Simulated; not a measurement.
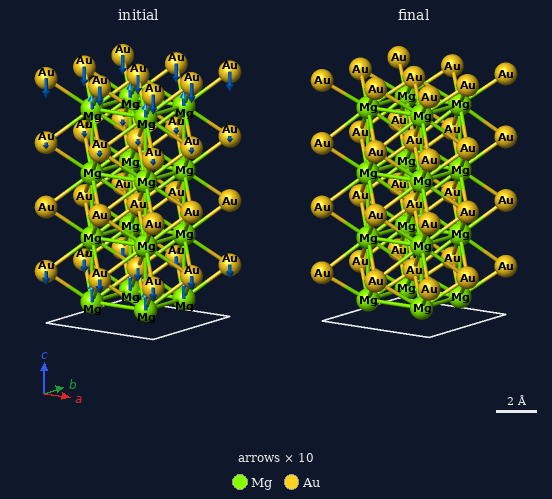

The structure of a slab of composition MgAu (cut from the Pm-3m phase) before (left) and after (right) a relaxation, at one scale. The blue arrows give the displacements, magnified 10 times.

A ball-and-stick model of the 2 × 2 repeat of the cell, outlined in the plane, without the vacuum, seen from a free direction.

The slab is the (1 0 0) face of MgAu.

Theory: DFT PBE, scalar-relativistic, plane waves, PAW.

Input file:
```yaml
crystal:
  lattice:
    - [3.3055208071, 0.0, 0.0]
    - [0.0, 3.3055208071, 0.0]
    - [0.0, 0.0, 26.569322825]
  atoms:
    - { symbol: Mg, position: [0.5, 0.5, 0.2822804348] }
    - { symbol: Au, position: [0.0, 0.0, 0.3444860249] }
    - { symbol: Mg, position: [0.5, 0.5, 0.4066916149] }
    - { symbol: Au, position: [0.0, 0.0, 0.468897205] }
    - { symbol: Mg, position: [0.5, 0.5, 0.531102795] }
    - { symbol: Au, position: [0.0, 0.0, 0.5933083851] }
    - { symbol: Mg, position: [0.5, 0.5, 0.6555139751] }
    - { symbol: Au, position: [0.0, 0.0, 0.7177195652] }
basis:
  ecutwfc: 420
kpoints:
  mp_grid: { grid: [11, 11, 1] }
hamiltonian:
  xc: pbe
scf:
  occupations: { method: gaussian, width: 0.1 }
output:
  forces: true
  eigenvalues: true
  write_density: true
  write_potential: true
  elf: true
  volumetric_format: npy
relax:
  adjacent_minimum: "off"
  f_tol: 0.02
  max_steps: 60
efield:
  axis: 3
  dipole_correction: true
  ramp_width: 0.04
```

Command:
```bash
dft run input.yaml --threads 2 --pin off --max-ram 5632MiB --backend cpu --events-out ev --progress --plain --runs-dir out
```

Summarise the run.

Answer. After 3 geometry steps the energy has fallen by 79.4 meV per cell of the calculation. Largest force component: 0.55 eV/Å at the start, 0.0043 eV/Å at the end. The largest move relative to the layer's centre is that of Mg1, 0.10 Å along the normal (+c). Largest moves by element: Mg 0.10 Å, Au 0.10 Å. The cell doesn't change. Near-neighbour distances that change, for instance: Mg1–Mg3 3.306 → 3.204 Å, Mg1–Au2 2.863 → 2.765 Å, Au6–Mg7 2.863 → 2.928 Å, Mg5–Mg7 3.306 → 3.365 Å. Bond angles that change, for instance: Mg7–Au8–Mg7 109.5° → 115.6°, Mg7–Au8–Mg7 70.5° → 73.5°.

The PBE relaxation behind this (8 atoms in its input) took 1.7 min of wall time on 2 threads of Arm Neoverse V1, with a peak memory of 0.71 GiB. The host was shared with other jobs. The program was a development build.
